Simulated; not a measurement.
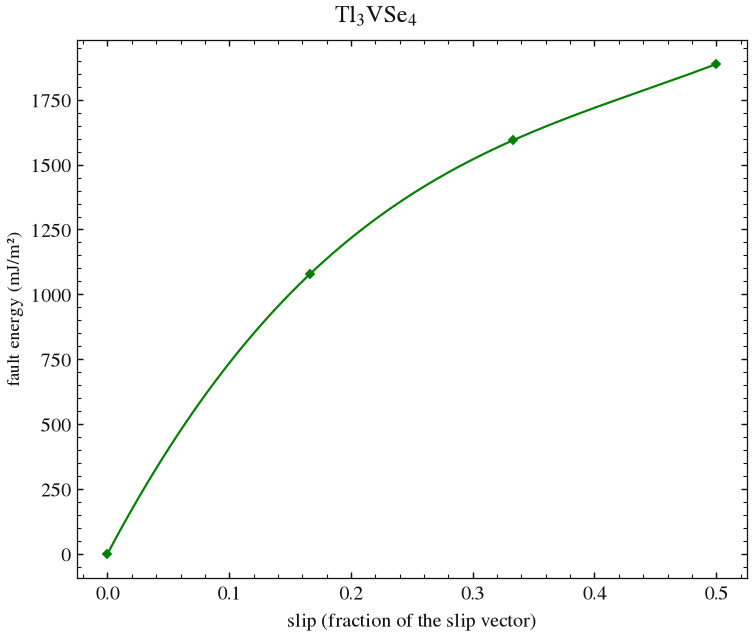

The plot gives the computed fault energy against slip for Tl₃VSe₄, space group I-43m (No. 217).

Starting cell:
```
CELL_PARAMETERS angstrom
-3.85732 3.85732 -3.85732
-3.85732 -3.85732 3.85732
0.00000 7.71463 7.71463
ATOMIC_POSITIONS crystal
V 0.00000 0.00000 0.91430
V 0.50000 0.50000 0.41430
Tl 0.75000 0.25000 0.16430
Tl 0.25000 0.75000 0.66430
Tl 0.25000 0.75000 0.16430
Tl 0.75000 0.25000 0.66430
Tl 0.50000 0.50000 0.91430
Tl 0.00000 0.00000 0.41430
Se 0.67138 0.67138 0.24292
Se 0.17138 0.17138 0.74292
Se 0.17138 0.17138 0.08568
Se 0.67138 0.67138 0.58568
Se 0.65724 0.00000 0.91430
Se 0.15724 0.50000 0.41430
Se 0.00000 0.65724 0.91430
Se 0.50000 0.15724 0.41430
```

Calculation: rigid slide of a crystal across a plane by tilting cell vector c, one fault a cell, unrelaxed, by plane-wave density functional theory with PAW datasets, free energies less that of the undisturbed cell; scalar-relativistic. Level: PBE with D3(BJ), no spin polarisation.

- wave cutoff: 420 eV
- k mesh: 4×4×3
- occupations: Gaussian
- smearing width: 0.05 eV
- k shift: (0, 0, 0) (mesh steps)
- start: relaxed
- height of the cut: 0 (fraction of cell vector c)
- slip vector: (1, -1) (multiples of cell vectors a and b)

From this curve and the settings, what does the calculation give for the shear traction and gap on the k mesh at the same points?

The shear traction goes from 0.00 GPa at slip 0.0000 to 0.00 GPa at 0.5000, not monotonically, with a high of 7.85 GPa at 0.1667 and a low of −0.76 GPa at 0.3333. The gap on the k mesh is zero at slip 0.3333 and open elsewhere, at most 1.530 eV at 0.0000.

```csv
slip (fraction of the slip vector),shear traction (GPa),gap on the k mesh (eV)
0.0000,0.00,1.530
0.1667,7.85,0.328
0.3333,-0.76,0.000
0.5000,0.00,0.044
```

Limits of the calculation: gap closes along the scan on a mesh chosen for the insulator; no spin polarisation, a magnetic state may lie lower; odd k mesh can miss points on the zone edge.

Run times: 4 of the runs behind this (PBE+D3(BJ) single point; inputs of 16 atoms) took 40 s to 2.3 min of wall time each, on 2 threads of Arm Neoverse V2. Launch command: `dft run input.yaml --threads 2 --pin off --max-ram 5120MiB --backend cpu --events-out ev --progress --plain --runs-dir out`. The hosts were shared with other jobs. The program was a development build.
